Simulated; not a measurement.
**Band-structure calculation of GdTaO$_{4}$ (part 2 of 2)**

GdTaO$_{4}$ (12 atoms in the cell); DFT PBE, scalar-relativistic, plane waves, PAW, spin-polarised; cutoff 420 eV, 6×6×6 k-mesh, Gaussian smearing of 0.05 eV, collinear spins. The structure derives from an entry of the Crystallography Open Database.

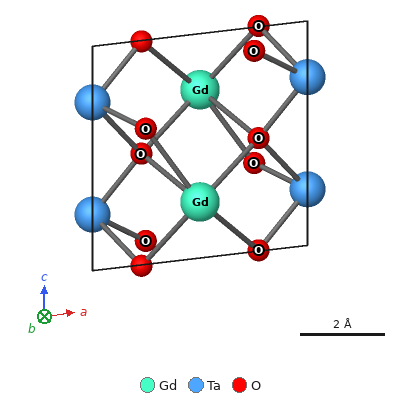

The structure (ball-and-stick view of the cell of the calculation, along the b axis).

### Output, continued
```
  k-point 2 ↑: bands = ["-56.9615", "-56.9587", "-32.1706", "-32.1589", "-23.6497", "-23.6329", "-23.5635", "-23.5450", "-23.5056", "-23.4962", "-10.0603", "-10.0308", "-9.9167", "-9.8092", "-9.7858", "-9.6588", "-6.8407", "-6.3007", "-6.0786", "-6.0678", "-5.6144", "-5.4229", "-5.4051", "-5.3196", "5.5779", "5.7014", "5.9124", "6.0760", "6.3928", "6.4033", "6.6027", "6.9598", "6.9857", "7.4072", "7.5518", "7.7116", "7.7399", "7.8899", "8.0560", "8.0685", "8.2365", "8.2888", "8.2919", "8.3319", "8.3690", "8.3693", "8.3924", "8.4245", "8.5281", "8.6297", "8.6403", "8.7624", "8.8473", "8.9118", "8.9741", "9.2404", "9.3716", "9.5399", "9.6492", "9.9042", "9.9672", "10.0126", "14.6464", "14.7843", "14.8933", "15.1259", "15.4244", "15.6759", "16.0180", "16.2159", "17.1183", "17.1206", "17.1346", "17.6106", "17.7288", "17.9770", "18.1828", "18.7539", "18.9582", "19.3140", "19.9539", "20.0518", "20.2664", "20.3596", "23.0104", "23.2592", "23.7079", "24.0577", "24.1004", "24.5293", "24.5958", "25.1460", "25.4867", "25.6673", "25.8009", "25.8714", "26.8941", "27.0581", "27.3613", "27.9995"]
  k-point 79 ↓: bands = ["-56.9576", "-56.9576", "-29.1189", "-29.1189", "-23.6436", "-23.6436", "-23.5493", "-23.5493", "-23.4946", "-23.4946", "-8.4641", "-8.4641", "-8.0473", "-8.0473", "-7.4048", "-7.4048", "-6.6199", "-6.6199", "-6.2571", "-6.2571", "-5.1556", "-5.1556", "-4.6021", "-4.6021", "6.0924", "6.0924", "6.4039", "6.4039", "6.7092", "6.7092", "6.7680", "6.7680", "7.2053", "7.2053", "7.8615", "7.8615", "8.1787", "8.1787", "8.3876", "8.3876", "8.9229", "8.9229", "9.1428", "9.1428", "9.5223", "9.5223", "9.6976", "9.6976", "13.5086", "13.5086", "13.5793", "13.5793", "13.6035", "13.6035", "13.6494", "13.6494", "13.6952", "13.6952", "13.7376", "13.7376", "13.7860", "13.7860", "14.5413", "14.5413", "14.9680", "14.9680", "15.9725", "15.9725", "16.5839", "16.5839", "17.1906", "17.1906", "18.2046", "18.2046", "18.9431", "18.9431", "19.7293", "19.7293", "19.8864", "19.8864", "20.4462", "20.4462", "20.9641", "20.9641", "21.2527", "21.2527", "22.5386", "22.5386", "23.2279", "23.2279", "26.5251", "26.5251", "27.1377", "27.1377", "28.0116", "28.0116", "28.4026", "28.4026", "28.7480", "28.7480"]
--- Löwdin populations: 12 sites ---
  site symbol       q [e]    m [muB]
     0     Gd     16.9397     6.9548
     1     Gd     16.9397     6.9548
     2     Ta     11.2843     0.0052
     3     Ta     11.2843     0.0052
     4      O      6.6893     0.0082
     5      O      6.6893     0.0082
     6      O      6.6893     0.0082
     7      O      6.6893     0.0082
     8      O      6.6096     0.0103
     9      O      6.6096     0.0103
    10      O      6.6096     0.0103
    11      O      6.6096     0.0103
  spilling = 0.003238 (of n_electrons = 110.000000)
--- Occupation matrices: 2 shells (Löwdin-built; ε = 2.00e-2, provisional) ---
  Gd0 f_4F: site group C2 (2)
  Gd0 f_4F up     Tr n = 6.9953  λ = 0.999 0.999 0.999 0.999 1.000 1.000 1.000  [7× z3 0.14 B(0.57)]
  Gd0 f_4F dn     Tr n = 0.1197  λ = 0.009 0.010 0.013 0.014 0.018 0.023 0.033  [7× z3 0.14 B(0.57)]
  Gd1 f_4F: site group C2 (2)
  Gd1 f_4F up     Tr n = 6.9953  λ = 0.999 0.999 0.999 0.999 1.000 1.000 1.000  [7× z3 0.14 B(0.57)]
  Gd1 f_4F dn     Tr n = 0.1197  λ = 0.009 0.010 0.013 0.014 0.018 0.023 0.033  [7× z3 0.14 B(0.57)]
  Tr n, λ and their labels are of the run-group-symmetrised matrices; stabiliser: 4 of 8 elements of G0×{1,Θ} (closed), max defect 4.6e-15 at τ = 4.2e-3
```

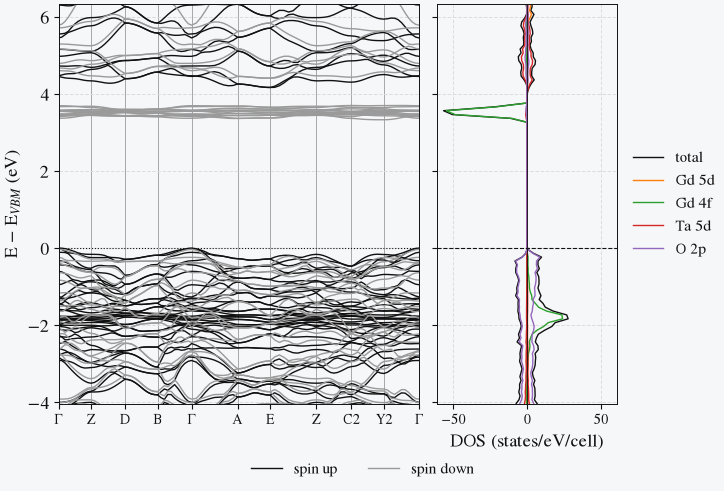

Band structure along Γ–Z–D–B–Γ–A–E–Z–C2–Y2–Γ and density of states (projected on Löwdin-orthogonalised atomic shells), with energies from the valence-band top. There is a gap of 3.33 eV on this path, indirect, from Γ to Y2.

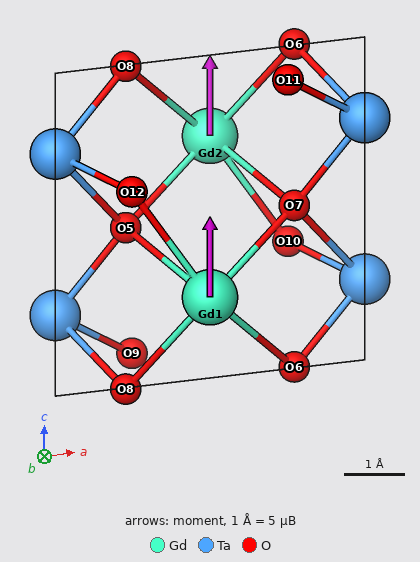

Magnetic moments of the sites as pink arrows (ball-and-stick view of the cell of the calculation, along the b axis; atoms are numbered from 1 in the order of the input); small moments hardly show. The run is collinear, so the axis drawn is arbitrary. Site moments: Gd1, Gd2 (6.82 μB). They are counted near the atoms and needn't add up to the moment of the cell.

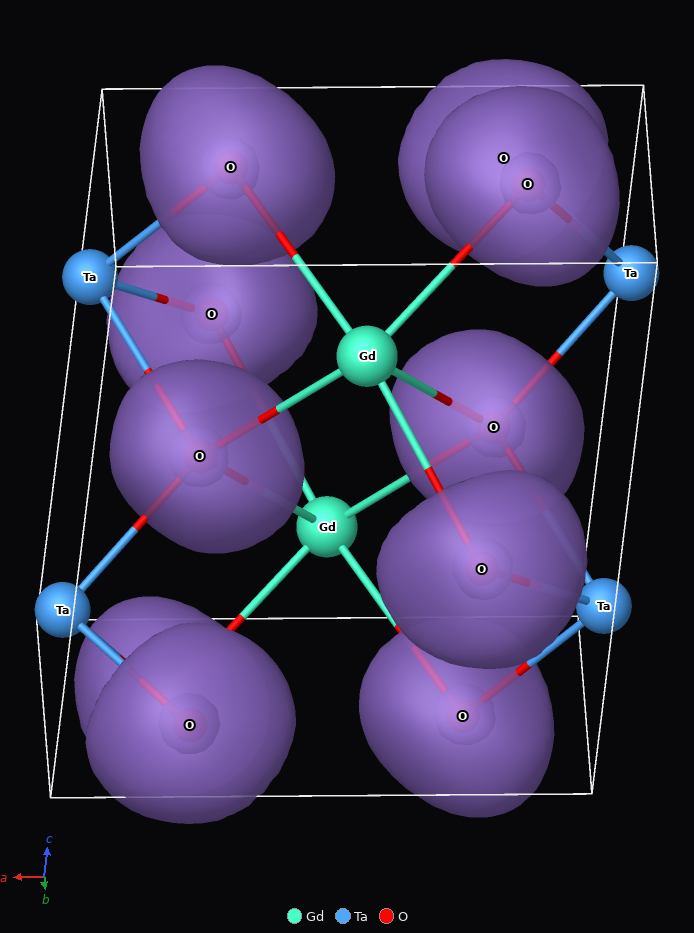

Isosurface of the ELF at 0.6 (purple), seen at an oblique angle. Core shells and regions of very low density are left out. Sticks mark near contacts. The outline is the cell set on symmetry axes. Profiles from the grid: Ta–O (1.88 Å): the ELF peaks at about 0.80 in the valence shell of O, 0.6 Å from its nucleus, and drops to about 0.25 between the two atoms. Gd–O (2.33 Å): the ELF peaks at about 0.85 in the valence shell of O, 0.6 Å from its nucleus, and drops to about 0.15 between the two atoms. In a PAW calculation such maps are meaningful between the atoms, not at the nuclei.

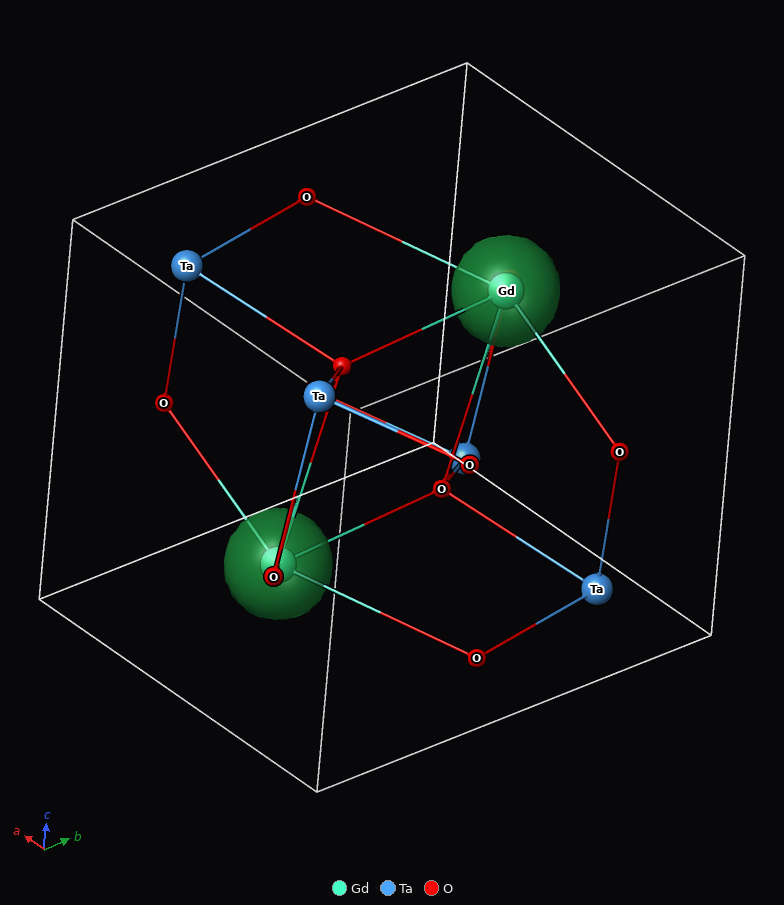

Isosurface of the spin density at +2 e/Å³ (green), seen at an oblique angle. Sticks mark near contacts. The outline is the cell set on symmetry axes. The cell of the calculation (12 atoms) carries 14.0 μB net.

The run was set up as follows.

### The input
```yaml
crystal:
  lattice:
    - [5.16182484, 0.0, 0.6059559575]
    - [0.0, 5.5849388861, 0.0]
    - [0.0005070662, 0.0, 5.3858390038]
  atoms:
    - { symbol: Gd, position: [0.5, 0.2324985735, 0.25], spin: 7.5 }
    - { symbol: Gd, position: [0.5, 0.7675014265, 0.75], spin: 7.5 }
    - { symbol: Ta, position: [0.0, 0.6892751267, 0.25] }
    - { symbol: Ta, position: [0.0, 0.3107248733, 0.75] }
    - { symbol: O, position: [0.2276536668, 0.5656474638, 0.4962207806] }
    - { symbol: O, position: [0.7723463332, 0.5656474638, 0.0037792194] }
    - { symbol: O, position: [0.7723463332, 0.4343525362, 0.5037792194] }
    - { symbol: O, position: [0.2276536668, 0.4343525362, 0.9962207806] }
    - { symbol: O, position: [0.2478801397, 0.9088604948, 0.1048562489] }
    - { symbol: O, position: [0.7521198603, 0.9088604948, 0.3951437511] }
    - { symbol: O, position: [0.7521198603, 0.0911395052, 0.8951437511] }
    - { symbol: O, position: [0.2478801397, 0.0911395052, 0.6048562489] }
basis:
  ecutwfc: 420
  ecutrho_ratio: 4
kpoints:
  mp_grid: { grid: [6, 6, 6] }
  band_path:
    path:
      - [0.0, 0.0, 0.0]
      - [0.0, -0.5, 0.0]
      - [0.0, -0.5, -0.5]
      - [0.0, 0.0, -0.5]
      - [0.0, 0.0, 0.0]
      - [-0.5, 0.0, -0.5]
      - [-0.5, -0.5, -0.5]
      - [0.0, -0.5, 0.0]
      - [-0.5, -0.5, 0.0]
      - [-0.5, 0.0, 0.0]
      - [0.0, 0.0, 0.0]
    npoints: 10
hamiltonian:
  xc: pbe
scf:
  occupations: { method: gaussian, width: 0.05 }
  lower_state_search: "off"
  n_extra_bands: 45
output:
  forces: true
  stress: true
  eigenvalues: true
  populations: true
  hubbard: { sites: [{ species: Gd, l: f }] }
  dos: { projected: true, de: 0.02, nscf_kmesh: { grid: [9, 9, 9] } }
  bader: false
  write_density: true
  write_potential: true
  elf: true
  volumetric_format: npy
magnetization:
  spin_polarized: true
checkpoint:
  read: start.run
  write: ck
  compress: false
  write_wavefunctions: false
  write_every: 100000
```

Run as:
```bash
dft run input.yaml --threads 4 --pin off --max-ram 8192MiB --backend cpu --events-out ev --progress --plain --runs-dir out
```

### Results in brief

- outcome: converged
- space group (tolerance 0.01 Å): P2/c (13)
- electrons treated: 110
- free energy: −43087.3847 eV
- Fermi energy: 11.797 eV
- gap on the k-point mesh: 3.33 eV
- gap on the band path: 3.33 eV
- net moment of the cell: 14.00 μB
- integrated absolute moment: 14.02 μB
- pressure: 0.00 GPa
- largest force (length of the vector): 0.003 eV/Å
- hardware: 4 threads of Arm Neoverse V2, 24 GiB of memory available, shared host
- wall time: 2.4 min (CPU time 9.4 min)
- peak memory: 3.4 GiB

Warnings of the run: the state was not tested for a lower one. Semilocal DFT without U tends to delocalise the f electrons of such compounds and to underestimate the gap. Spin–orbit coupling is left out, which matters for Ta.
